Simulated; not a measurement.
**Ti6Al2C3: single-point calculation (part 2 of 3)**

The same run, continued: Ti6Al2C3 (slab, 11 atoms in the cell); DFT, PBEsol, plane waves, PAW, Ueff = -5 eV on Ti d, no spin polarisation; cutoff 420 eV, 7×7×1 k-mesh, Gaussian smearing of 0.1 eV. The structure derives from a Materials Project entry. Some settings of this run were made unusual or wrong on purpose.

Geometry of the input (Å; fractional positions):
```
4.1408  0.0000  0.0000
0.0000  4.1408  0.0000
0.0000  0.0000  25.2113
Ti 0.5000  0.0000  0.3372
Ti 0.0000  0.5000  0.3372
C  0.5000  0.5000  0.3372
Ti 0.5000  0.5000  0.4193
Al 0.0000  0.0000  0.4193
Ti 0.5000  0.0000  0.5026
Ti 0.0000  0.5000  0.5026
C  0.5000  0.5000  0.5003
Ti 0.5000  0.5000  0.5842
Al 0.0000  0.0000  0.5843
C  0.5000  0.5000  0.6557
```

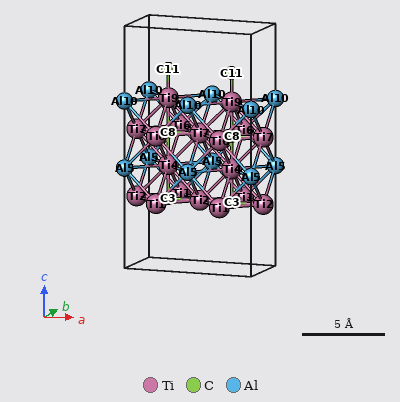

Figure 1. The structure as given in the input (ball-and-stick view of the 2 × 1 repeat of the cell, with the vacuum cut short, seen slightly off an axis; atoms are numbered from 1 in the order of the input).

The program's output, continued:
```
SCF iter   1: F=—  HF=-16673.385222 eV  |F-HF|=—  |Δ(HF+E_count)|=         —  Δρ=6.58e-2  dr2=9.52e1  ethr=3.10e-3  p=-0.000 e·Å  D=-9.85e-7 V/Å  ΔV_dip=0.00 eV  dr2_dipole=1.20e0  V_vac-E_F(+/−)=9.37/9.37 eV  ⟨swp⟩=6.4  Hψ=2550  notcnv=0
efield: sawtooth ramp at fractional position 0.9764 (placed from the atoms, in the widest stretch of the axis that holds none; the zero of the levels goes with the place), width 0.0400; the density the first Hamiltonian is built on has a dipole p = -0.000 e·Å; the dipole correction subtracts the counter field D = -9.85e-7 V/Å, which shifts the + side's vacuum level by +0.00 eV against the − side's; the planar-averaged density in the ramp window peaks in size at 6.2e-6 e/Å³
preconditioner: auto → LDOS  [metal: Δε(μ)=0.011 eV  Ē_g=5.066 eV  σ=0.100 eV  W_gap=0.06  n_scr=60 (ndim 8)  ℏωp=11.6 eV  f_vac=0.547  D(μ)=11.50/eV (n_scr^D=80)  β→1.0]
SCF iter   2: F=—  HF=-16662.796511 eV  |F-HF|=—  |Δ(HF+E_count)|=    1.06e1  Δρ=5.52e-2  dr2=3.04e1  ethr=3.10e-3  p=-0.164 e·Å  D=-6.85e-2 V/Å  ΔV_dip=1.73 eV  dr2_dipole=2.71e-3  V_vac-E_F(+/−)=6.12/4.40 eV  ⟨swp⟩=4.9  Hψ=1557  notcnv=0  defer=22
SCF iter   3: F=—  HF=-16662.120385 eV  |F-HF|=—  |Δ(HF+E_count)|=   6.76e-1  Δρ=4.55e-2  dr2=6.25e1  ethr=3.10e-3  p=-0.146 e·Å  D=-6.13e-2 V/Å  ΔV_dip=1.55 eV  dr2_dipole=1.19e1  V_vac-E_F(+/−)=7.11/5.56 eV  ⟨swp⟩=4.5  Hψ=1437  notcnv=0  defer=23
SCF iter   4: F=—  HF=-16660.858066 eV  |F-HF|=—  |Δ(HF+E_count)|=    1.26e0  Δρ=3.05e-2  dr2=3.39e1  ethr=3.10e-3  p=-0.187 e·Å  D=-7.84e-2 V/Å  ΔV_dip=1.98 eV  dr2_dipole=1.26e1  V_vac-E_F(+/−)=6.89/4.91 eV  ⟨swp⟩=3.0  Hψ=814  notcnv=0  defer=29
SCF iter   5: F=—  HF=-16660.400107 eV  |F-HF|=—  |Δ(HF+E_count)|=   4.58e-1  Δρ=2.11e-2  dr2=1.24e1  ethr=3.10e-3  p=-0.196 e·Å  D=-8.21e-2 V/Å  ΔV_dip=2.07 eV  dr2_dipole=5.23e0  V_vac-E_F(+/−)=6.81/4.74 eV  ⟨swp⟩=2.5  Hψ=702  notcnv=0  defer=27
SCF iter   6: F=—  HF=-16660.171807 eV  |F-HF|=—  |Δ(HF+E_count)|=   2.28e-1  Δρ=1.39e-2  dr2=2.43e0  ethr=3.10e-3  p=-0.268 e·Å  D=-1.12e-1 V/Å  ΔV_dip=2.83 eV  dr2_dipole=5.04e-1  V_vac-E_F(+/−)=6.80/3.97 eV  ⟨swp⟩=4.1  Hψ=1097  notcnv=0  defer=22
SCF iter   7: F=—  HF=-16660.039023 eV  |F-HF|=—  |Δ(HF+E_count)|=   1.33e-1  Δρ=1.01e-2  dr2=6.84e-1  ethr=2.70e-3  p=-0.268 e·Å  D=-1.12e-1 V/Å  ΔV_dip=2.83 eV  dr2_dipole=1.02e-1  V_vac-E_F(+/−)=6.66/3.84 eV  ⟨swp⟩=2.7  Hψ=749  notcnv=0  defer=21
SCF iter   8: F=—  HF=-16660.049513 eV  |F-HF|=—  |Δ(HF+E_count)|=   1.05e-2  Δρ=9.14e-3  dr2=5.94e-1  ethr=7.60e-4  p=-0.259 e·Å  D=-1.08e-1 V/Å  ΔV_dip=2.73 eV  dr2_dipole=1.01e-1  V_vac-E_F(+/−)=6.62/3.89 eV  ⟨swp⟩=2.4  Hψ=817  notcnv=0  defer=21
SCF iter   9: F=—  HF=-16660.040614 eV  |F-HF|=—  |Δ(HF+E_count)|=   8.90e-3  Δρ=7.17e-3  dr2=2.38e-1  ethr=6.60e-4  p=-0.259 e·Å  D=-1.08e-1 V/Å  ΔV_dip=2.73 eV  dr2_dipole=4.50e-3  V_vac-E_F(+/−)=6.57/3.84 eV  ⟨swp⟩=2.0  Hψ=689  notcnv=0  defer=21
SCF iter  10: F=—  HF=-16660.036247 eV  |F-HF|=—  |Δ(HF+E_count)|=   4.37e-3  Δρ=6.35e-3  dr2=1.68e-1  ethr=2.64e-4  p=-0.250 e·Å  D=-1.05e-1 V/Å  ΔV_dip=2.64 eV  dr2_dipole=1.41e-2  V_vac-E_F(+/−)=6.51/3.88 eV  ⟨swp⟩=2.0  Hψ=718  notcnv=0  defer=21
SCF iter  11: F=—  HF=-16660.022909 eV  |F-HF|=—  |Δ(HF+E_count)|=   1.33e-2  Δρ=5.52e-3  dr2=1.22e-1  ethr=1.87e-4  p=-0.236 e·Å  D=-9.87e-2 V/Å  ΔV_dip=2.49 eV  dr2_dipole=1.01e-2  V_vac-E_F(+/−)=6.45/3.96 eV  ⟨swp⟩=1.7  Hψ=627  notcnv=0  defer=20
SCF iter  12: F=—  HF=-16660.007128 eV  |F-HF|=—  |Δ(HF+E_count)|=   1.58e-2  Δρ=4.99e-3  dr2=9.48e-2  ethr=1.35e-4  p=-0.223 e·Å  D=-9.34e-2 V/Å  ΔV_dip=2.35 eV  dr2_dipole=2.23e-5  V_vac-E_F(+/−)=6.35/4.00 eV  ⟨swp⟩=1.6  Hψ=617  notcnv=0  defer=20
SCF iter  13: F=—  HF=-16659.991087 eV  |F-HF|=—  |Δ(HF+E_count)|=   1.60e-2  Δρ=4.15e-3  dr2=5.14e-2  ethr=1.05e-4  p=-0.211 e·Å  D=-8.85e-2 V/Å  ΔV_dip=2.23 eV  dr2_dipole=7.00e-4  V_vac-E_F(+/−)=6.26/4.03 eV  ⟨swp⟩=1.6  Hψ=606  notcnv=0  defer=20
SCF iter  14: F=—  HF=-16659.985540 eV  |F-HF|=—  |Δ(HF+E_count)|=   5.55e-3  Δρ=3.57e-3  dr2=8.01e-2  ethr=5.71e-5  p=-0.208 e·Å  D=-8.70e-2 V/Å  ΔV_dip=2.19 eV  dr2_dipole=2.55e-2  V_vac-E_F(+/−)=6.19/4.00 eV  ⟨swp⟩=2.0  Hψ=737  notcnv=0  defer=20
SCF iter  15: F=—  HF=-16659.981651 eV  |F-HF|=—  |Δ(HF+E_count)|=   3.89e-3  Δρ=2.91e-3  dr2=2.63e-2  ethr=5.71e-5  p=-0.207 e·Å  D=-8.67e-2 V/Å  ΔV_dip=2.19 eV  dr2_dipole=7.59e-4  V_vac-E_F(+/−)=6.14/3.95 eV  ⟨swp⟩=1.7  Hψ=616  notcnv=0  defer=20
SCF iter  16: F=—  HF=-16659.983059 eV  |F-HF|=—  |Δ(HF+E_count)|=   1.41e-3  Δρ=2.58e-3  dr2=1.58e-2  ethr=2.93e-5  p=-0.207 e·Å  D=-8.65e-2 V/Å  ΔV_dip=2.18 eV  dr2_dipole=4.66e-4  V_vac-E_F(+/−)=6.12/3.94 eV  ⟨swp⟩=1.5  Hψ=547  notcnv=0  defer=20
SCF iter  17: F=—  HF=-16659.989478 eV  |F-HF|=—  |Δ(HF+E_count)|=   6.42e-3  Δρ=1.82e-3  dr2=1.09e-2  ethr=1.76e-5  p=-0.205 e·Å  D=-8.58e-2 V/Å  ΔV_dip=2.16 eV  dr2_dipole=4.85e-5  V_vac-E_F(+/−)=6.09/3.92 eV  ⟨swp⟩=2.0  Hψ=751  notcnv=0  defer=20
SCF iter  18: F=—  HF=-16659.993880 eV  |F-HF|=—  |Δ(HF+E_count)|=   4.40e-3  Δρ=1.28e-3  dr2=3.93e-3  ethr=1.21e-5  p=-0.205 e·Å  D=-8.56e-2 V/Å  ΔV_dip=2.16 eV  dr2_dipole=7.35e-4  V_vac-E_F(+/−)=6.08/3.92 eV  ⟨swp⟩=1.6  Hψ=546  notcnv=0  defer=20
SCF iter  19: F=—  HF=-16659.997267 eV  |F-HF|=—  |Δ(HF+E_count)|=   3.39e-3  Δρ=9.50e-4  dr2=1.77e-3  ethr=4.36e-6  p=-0.204 e·Å  D=-8.56e-2 V/Å  ΔV_dip=2.16 eV  dr2_dipole=3.07e-5  V_vac-E_F(+/−)=6.08/3.92 eV  ⟨swp⟩=2.0  Hψ=680  notcnv=0  defer=20
SCF iter  20: F=—  HF=-16659.997598 eV  |F-HF|=—  |Δ(HF+E_count)|=   3.31e-4  Δρ=8.62e-4  dr2=2.01e-3  ethr=1.96e-6  p=-0.203 e·Å  D=-8.49e-2 V/Å  ΔV_dip=2.14 eV  dr2_dipole=3.27e-4  V_vac-E_F(+/−)=6.08/3.93 eV  ⟨swp⟩=2.0  Hψ=715  notcnv=0  defer=20
SCF iter  21: F=—  HF=-16659.998197 eV  |F-HF|=—  |Δ(HF+E_count)|=   5.99e-4  Δρ=6.75e-4  dr2=2.38e-3  ethr=1.96e-6  p=-0.203 e·Å  D=-8.51e-2 V/Å  ΔV_dip=2.14 eV  dr2_dipole=5.14e-4  V_vac-E_F(+/−)=6.08/3.93 eV  ⟨swp⟩=2.0  Hψ=679  notcnv=0  defer=20
SCF iter  22: F=—  HF=-16659.998053 eV  |F-HF|=—  |Δ(HF+E_count)|=   1.45e-4  Δρ=5.95e-4  dr2=8.81e-4  ethr=1.96e-6  p=-0.204 e·Å  D=-8.53e-2 V/Å  ΔV_dip=2.15 eV  dr2_dipole=1.20e-5  V_vac-E_F(+/−)=6.08/3.93 eV  ⟨swp⟩=1.9  Hψ=610  notcnv=0  defer=20
SCF iter  23: F=—  HF=-16659.997682 eV  |F-HF|=—  |Δ(HF+E_count)|=   3.70e-4  Δρ=5.07e-4  dr2=3.32e-4  ethr=9.79e-7  p=-0.204 e·Å  D=-8.55e-2 V/Å  ΔV_dip=2.16 eV  dr2_dipole=1.36e-5  V_vac-E_F(+/−)=6.09/3.93 eV  ⟨swp⟩=2.0  Hψ=659  notcnv=0  defer=20
SCF iter  24: F=—  HF=-16659.997887 eV  |F-HF|=—  |Δ(HF+E_count)|=   2.05e-4  Δρ=4.29e-4  dr2=5.12e-4  ethr=3.69e-7  p=-0.205 e·Å  D=-8.57e-2 V/Å  ΔV_dip=2.16 eV  dr2_dipole=1.11e-4  V_vac-E_F(+/−)=6.09/3.93 eV  ⟨swp⟩=2.0  Hψ=648  notcnv=0  defer=20
SCF iter  25: F=—  HF=-16659.998091 eV  |F-HF|=—  |Δ(HF+E_count)|=   2.04e-4  Δρ=3.62e-4  dr2=3.91e-4  ethr=3.69e-7  p=-0.205 e·Å  D=-8.58e-2 V/Å  ΔV_dip=2.16 eV  dr2_dipole=5.67e-5  V_vac-E_F(+/−)=6.09/3.93 eV  ⟨swp⟩=1.6  Hψ=585  notcnv=0  defer=20
SCF iter  26: F=—  HF=-16659.998220 eV  |F-HF|=—  |Δ(HF+E_count)|=   1.29e-4  Δρ=2.83e-4  dr2=1.96e-4  ethr=3.69e-7  p=-0.205 e·Å  D=-8.59e-2 V/Å  ΔV_dip=2.16 eV  dr2_dipole=4.80e-5  V_vac-E_F(+/−)=6.09/3.93 eV  ⟨swp⟩=1.9  Hψ=617  notcnv=0  defer=20
SCF iter  27: F=—  HF=-16659.998317 eV  |F-HF|=—  |Δ(HF+E_count)|=   9.77e-5  Δρ=2.63e-4  dr2=3.17e-4  ethr=2.17e-7  p=-0.205 e·Å  D=-8.59e-2 V/Å  ΔV_dip=2.17 eV  dr2_dipole=1.20e-4  V_vac-E_F(+/−)=6.10/3.93 eV  ⟨swp⟩=1.6  Hψ=624  notcnv=0  defer=20
SCF iter  28: F=—  HF=-16659.998425 eV  |F-HF|=—  |Δ(HF+E_count)|=   1.08e-4  Δρ=2.23e-4  dr2=1.80e-4  ethr=2.17e-7  p=-0.205 e·Å  D=-8.60e-2 V/Å  ΔV_dip=2.17 eV  dr2_dipole=5.45e-5  V_vac-E_F(+/−)=6.10/3.93 eV  ⟨swp⟩=1.5  Hψ=581  notcnv=0  defer=20
SCF iter  29: F=—  HF=-16659.998538 eV  |F-HF|=—  |Δ(HF+E_count)|=   1.13e-4  Δρ=1.89e-4  dr2=1.31e-4  ethr=2.00e-7  p=-0.206 e·Å  D=-8.60e-2 V/Å  ΔV_dip=2.17 eV  dr2_dipole=9.73e-6  V_vac-E_F(+/−)=6.10/3.93 eV  ⟨swp⟩=1.8  Hψ=586  notcnv=0  defer=20
SCF iter  30: F=—  HF=-16659.998615 eV  |F-HF|=—  |Δ(HF+E_count)|=   7.77e-5  Δρ=1.68e-4  dr2=1.08e-4  ethr=1.45e-7  p=-0.206 e·Å  D=-8.60e-2 V/Å  ΔV_dip=2.17 eV  dr2_dipole=7.86e-6  V_vac-E_F(+/−)=6.10/3.93 eV  ⟨swp⟩=1.7  Hψ=587  notcnv=0  defer=20
SCF iter  31: F=—  HF=-16659.998679 eV  |F-HF|=—  |Δ(HF+E_count)|=   6.34e-5  Δρ=1.61e-4  dr2=1.18e-4  ethr=1.21e-7  p=-0.205 e·Å  D=-8.60e-2 V/Å  ΔV_dip=2.17 eV  dr2_dipole=2.24e-5  V_vac-E_F(+/−)=6.10/3.93 eV  ⟨swp⟩=1.8  Hψ=610  notcnv=0  defer=20
SCF iter  32: F=—  HF=-16659.998704 eV  |F-HF|=—  |Δ(HF+E_count)|=   2.50e-5  Δρ=1.56e-4  dr2=8.84e-5  ethr=1.21e-7  p=-0.205 e·Å  D=-8.60e-2 V/Å  ΔV_dip=2.17 eV  dr2_dipole=9.34e-6  V_vac-E_F(+/−)=6.10/3.93 eV  ⟨swp⟩=1.4  Hψ=545  notcnv=0  defer=20
SCF iter  33: F=—  HF=-16659.998899 eV  |F-HF|=—  |Δ(HF+E_count)|=   1.95e-4  Δρ=1.45e-4  dr2=6.96e-5  ethr=9.82e-8  p=-0.205 e·Å  D=-8.60e-2 V/Å  ΔV_dip=2.17 eV  dr2_dipole=2.67e-6  V_vac-E_F(+/−)=6.10/3.93 eV  ⟨swp⟩=2.0  Hψ=653  notcnv=0  defer=20
SCF iter  34: F=—  HF=-16659.998917 eV  |F-HF|=—  |Δ(HF+E_count)|=   1.80e-5  Δρ=1.27e-4  dr2=9.60e-5  ethr=7.73e-8  p=-0.205 e·Å  D=-8.60e-2 V/Å  ΔV_dip=2.17 eV  dr2_dipole=1.66e-5  V_vac-E_F(+/−)=6.10/3.93 eV  ⟨swp⟩=1.7  Hψ=609  notcnv=0  defer=20
SCF iter  35: F=—  HF=-16659.998916 eV  |F-HF|=—  |Δ(HF+E_count)|=   7.90e-7  Δρ=7.65e-5  dr2=2.27e-5  ethr=7.73e-8  p=-0.205 e·Å  D=-8.59e-2 V/Å  ΔV_dip=2.17 eV  dr2_dipole=9.65e-8  V_vac-E_F(+/−)=6.10/3.93 eV  ⟨swp⟩=1.9  Hψ=624  notcnv=0  defer=20
SCF iter  36: F=—  HF=-16659.998890 eV  |F-HF|=—  |Δ(HF+E_count)|=   2.63e-5  Δρ=5.50e-5  dr2=8.02e-6  ethr=2.52e-8  p=-0.205 e·Å  D=-8.59e-2 V/Å  ΔV_dip=2.17 eV  dr2_dipole=2.00e-7  V_vac-E_F(+/−)=6.10/3.93 eV  ⟨swp⟩=2.0  Hψ=753  notcnv=0  defer=20
SCF iter  37: F=—  HF=-16659.998886 eV  |F-HF|=—  |Δ(HF+E_count)|=   3.18e-6  Δρ=5.03e-5  dr2=4.65e-6  ethr=8.91e-9  p=-0.205 e·Å  D=-8.59e-2 V/Å  ΔV_dip=2.17 eV  dr2_dipole=1.20e-8  V_vac-E_F(+/−)=6.10/3.93 eV  ⟨swp⟩=1.9  Hψ=589  notcnv=0  defer=20
SCF iter  38: F=—  HF=-16659.998901 eV  |F-HF|=—  |Δ(HF+E_count)|=   1.43e-5  Δρ=4.22e-5  dr2=4.26e-6  ethr=5.17e-9  p=-0.205 e·Å  D=-8.59e-2 V/Å  ΔV_dip=2.17 eV  dr2_dipole=1.98e-7  V_vac-E_F(+/−)=6.10/3.93 eV  ⟨swp⟩=2.0  Hψ=739  notcnv=0  defer=20
SCF iter  39: F=—  HF=-16659.998909 eV  |F-HF|=—  |Δ(HF+E_count)|=   8.40e-6  Δρ=3.83e-5  dr2=3.24e-6  ethr=4.73e-9  p=-0.205 e·Å  D=-8.59e-2 V/Å  ΔV_dip=2.17 eV  dr2_dipole=5.12e-8  V_vac-E_F(+/−)=6.10/3.93 eV  ⟨swp⟩=2.0  Hψ=747  notcnv=0  defer=20
SCF iter  40: F=—  HF=-16659.998918 eV  |F-HF|=—  |Δ(HF+E_count)|=   8.38e-6  Δρ=2.54e-5  dr2=1.33e-6  ethr=3.60e-9  p=-0.205 e·Å  D=-8.59e-2 V/Å  ΔV_dip=2.17 eV  dr2_dipole=1.53e-7  V_vac-E_F(+/−)=6.10/3.93 eV  ⟨swp⟩=2.1  Hψ=664  notcnv=0  defer=20
SCF iter  41: F=—  HF=-16659.998921 eV  |F-HF|=—  |Δ(HF+E_count)|=   3.32e-6  Δρ=1.67e-5  dr2=7.50e-7  ethr=1.48e-9  p=-0.205 e·Å  D=-8.59e-2 V/Å  ΔV_dip=2.17 eV  dr2_dipole=6.57e-9  V_vac-E_F(+/−)=6.10/3.93 eV  ⟨swp⟩=2.0  Hψ=754  notcnv=0  defer=20
SCF iter  42: F=—  HF=-16659.998924 eV  |F-HF|=—  |Δ(HF+E_count)|=   2.71e-6  Δρ=9.60e-6  dr2=1.72e-7  ethr=8.33e-10  p=-0.205 e·Å  D=-8.59e-2 V/Å  ΔV_dip=2.17 eV  dr2_dipole=2.36e-9  V_vac-E_F(+/−)=6.10/3.93 eV  ⟨swp⟩=2.1  Hψ=779  notcnv=0  defer=20
SCF iter  43: F=—  HF=-16659.998924 eV  |F-HF|=—  |Δ(HF+E_count)|=   2.60e-7  Δρ=8.43e-6  dr2=1.09e-7  ethr=1.91e-10  p=-0.205 e·Å  D=-8.59e-2 V/Å  ΔV_dip=2.17 eV  dr2_dipole=7.21e-10  V_vac-E_F(+/−)=6.10/3.93 eV  ⟨swp⟩=2.0  Hψ=717  notcnv=0  defer=20
SCF iter  44: F=-16659.998927 eV  HF=-16659.998924 eV  |F-HF|=2.21e-6  |Δ(HF+E_count)|=   4.97e-7  Δρ=7.08e-6  dr2=8.83e-8  ethr=1.11e-10  p=-0.205 e·Å  D=-8.59e-2 V/Å  ΔV_dip=2.17 eV  dr2_dipole=1.43e-8  V_vac-E_F(+/−)=6.10/3.93 eV  ⟨swp⟩=15.9  Hψ=2279  notcnv=0
SCF 1 converged in 44 iterations: F = -16659.998927 eV  dr2 = 8.83e-8
  greatest PAW one-centre occupation: 0.999 electrons in one spin orbital (limit 2), on the Ti atom at site 3 (counted from 0), in its partial waves of l = 0
```

The run behind this (11 atoms in its input) took 74 s (wall time) on one thread (processor not recorded). Command: `dft run input.yaml --threads 1 --pin off --max-ram 3072MiB --backend cpu --events-out ev --progress --plain --runs-dir out`. The program was a development build.
